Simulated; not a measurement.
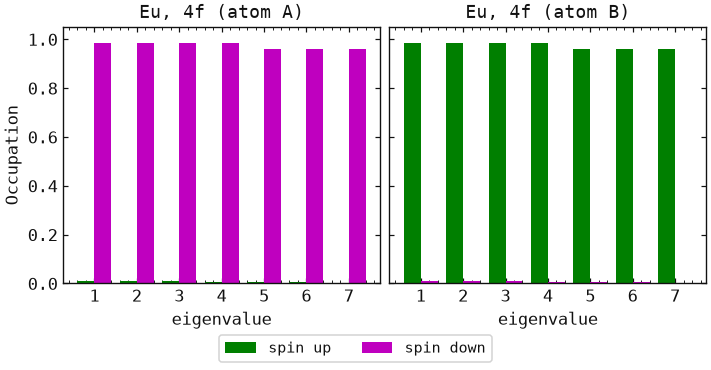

What does the plot show?

Eigenvalues of the local occupation matrix of the f shell, one panel for each unlike atom (Löwdin-orthogonalised atomic projectors). System: SrCa2EuS4 (alloy), 16 atoms in the cell. Level of theory: DFT PBEsol, scalar-relativistic, plane waves, PAW, spin-polarised, 4×4×4 k mesh, 420 eV cutoff, Gaussian smearing of 0.05 eV.

Counting eigenvalues over 0.6 as filled, Eu (atom A) has 7 filled f states (f⁷), 0 up and 7 down; the eigenvalues sum to 6.9; Eu (atom B) has 7 filled f states (f⁷), 7 up and 0 down; the eigenvalues sum to 6.9.

The run may have settled in a state above the lowest, so this need not be the ground state. Spin-orbit coupling is left out, which matters for Eu. Open shells can settle in several states, and this one need not be the lowest.

Cost: the PBEsol cell relaxation behind this (16 atoms in its input) needed 4.9 min of wall time on 8 threads of Arm Neoverse V2, with a peak memory of 3 GiB. The host was shared with other jobs. The program was a development build.
